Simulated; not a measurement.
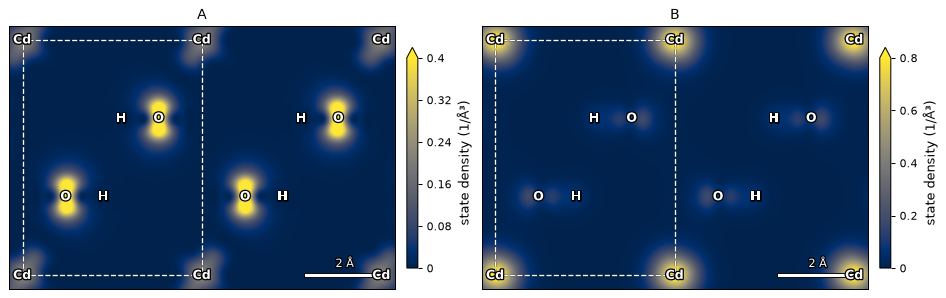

CdH2O2: densities of the states in two energy windows, on the (110) plane of the conventional cell.

Space group P-3m1; the calculation finds a residual pressure of about 4 GPa at this fixed cell. The cell comes from a database of computed structures, not from a measurement.

Level of theory: DFT PBE, scalar-relativistic, plane waves, PAW.

The plotted fields are those of the smooth pseudo-waves, so they aren't physical inside the PAW spheres.

```cif
data_structure
_symmetry_space_group_name_H-M 'P 1'
_symmetry_Int_Tables_number 1
_cell_length_a 3.5155
_cell_length_b 3.5155
_cell_length_c 4.6430
_cell_angle_alpha 90.000
_cell_angle_beta 90.000
_cell_angle_gamma 120.000
_cell_volume 49.69
loop_
_atom_site_label
_atom_site_type_symbol
_atom_site_fract_x
_atom_site_fract_y
_atom_site_fract_z
_atom_site_occupancy
Cd1 Cd 0.00000 0.00000 0.00000 1
H1 H 0.66667 0.33333 0.55096 1
H2 H 0.33333 0.66667 0.44904 1
O1 O 0.66667 0.33333 0.75937 1
O2 O 0.33333 0.66667 0.24063 1
```

> The windows, about the valence-band maximum, are −7.6 to −5.1 eV and −0.6 to 0.0 eV. Which panel shows which?

Panel A: −0.6 to 0.0 eV, the top of the valence band, mainly O 2p (85 %) and Cd 4d (10 %).
Panel B: −7.6 to −5.1 eV, the lower third of the upper valence band, mainly Cd 4d (75 %) and O 2p (20 %).
The characters are Löwdin shares on a minimal set of atomic orbitals.

Timing: of two timed runs behind this (inputs of 5 atoms), the shorter took 6.7 s of wall time and the longer 78 s, on 2 threads of AMD EPYC (Zen 3). Launch command: `dft run input.yaml --threads 2 --pin off --max-ram 4096MiB --backend cpu --events-out ev --progress --plain --runs-dir out`. The hosts were shared with other jobs. The program was a development build.
